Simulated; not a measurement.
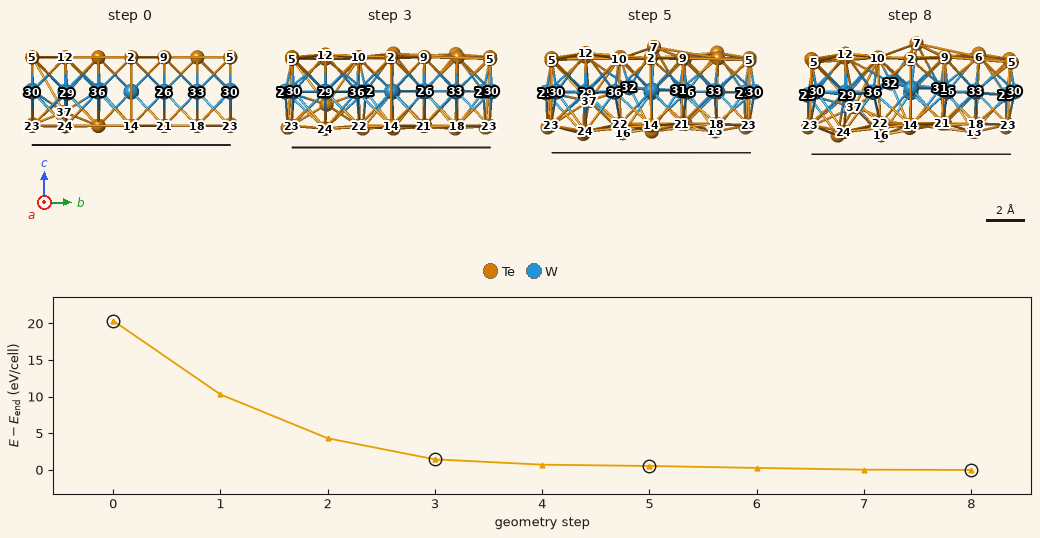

Frames of a relaxation of a defect cell of composition Te$_{25}$W$_{12}$, marked on the history of the run. The picture is a ball-and-stick view of the cell of the calculation, outlined in the plane, without the vacuum (origin shifted), seen along the a axis.

Case: Te interstitial, charge +0, atoms relaxed at the host's cell.

Level of theory: DFT PBE+D3(BJ), scalar-relativistic, plane waves, PAW. (plane-wave cutoff 420 eV; k-point mesh 2 × 2 × 2; occupations gaussian; smearing width 0.01 eV; no spin polarisation; atoms relaxed in a fixed cell; force threshold 0.025 eV/Å; at most 45 steps)

### Describe the path.

The run was cut off at its time limit before the relaxation converged, so the last structure is only a point on the way. The largest move relative to the layer's centre is that of a Te atom, 0.80 Å at 23° to the normal (+c side). By element the largest moves are Te 0.80 Å, W 0.76 Å. The lattice vectors keep their values. Among the contacts that change: Te–W 2.822 → 4.122 Å, Te–W 2.862 → 4.113 Å, Te–Te 1.957 → 3.039 Å, Te–Te 3.571 → 4.638 Å. New near contacts form: W–W (3.38 → 2.67 Å), W–W (3.44 → 2.68 Å). Near contacts open: Te–W (2.82 → 4.12 Å), Te–W (2.86 → 4.11 Å). Among the angles between lasting bonds that change: W–Te–Te 118.0° → 86.9°, W–Te–Te 118.0° → 87.6°, Te–Te–W 70.0° → 100.2°. The energy falls by 20.385 eV per cell of the calculation in 8 geometry steps. Largest force component: 27 eV/Å at the start, 0.66 eV/Å at the end. Cost: 36 min on 4 threads of Arm Neoverse V2, with other jobs on the host, peak memory 8.3 GiB. From step 0 to 3: a Te atom moves most (0.46 Å), energy −18.939 eV per cell of the calculation. From step 3 to 5: a Te atom moves most (0.35 Å), energy −0.906 eV per cell of the calculation. From step 5 to 8: a Te atom moves most (0.45 Å), energy −0.540 eV per cell of the calculation.

```
step  E − E(0), meV/atom  largest force component, eV/Å
   0                0.00                        27.3095
   1             -272.15                         9.7736
   2             -434.09                         4.7385
   3             -511.88                         2.0754
   4             -531.53                         1.0015
   5             -536.37                         1.2285
   6             -543.52                         0.5638
   7             -549.97                         0.5878
   8             -550.95                         0.6642
```
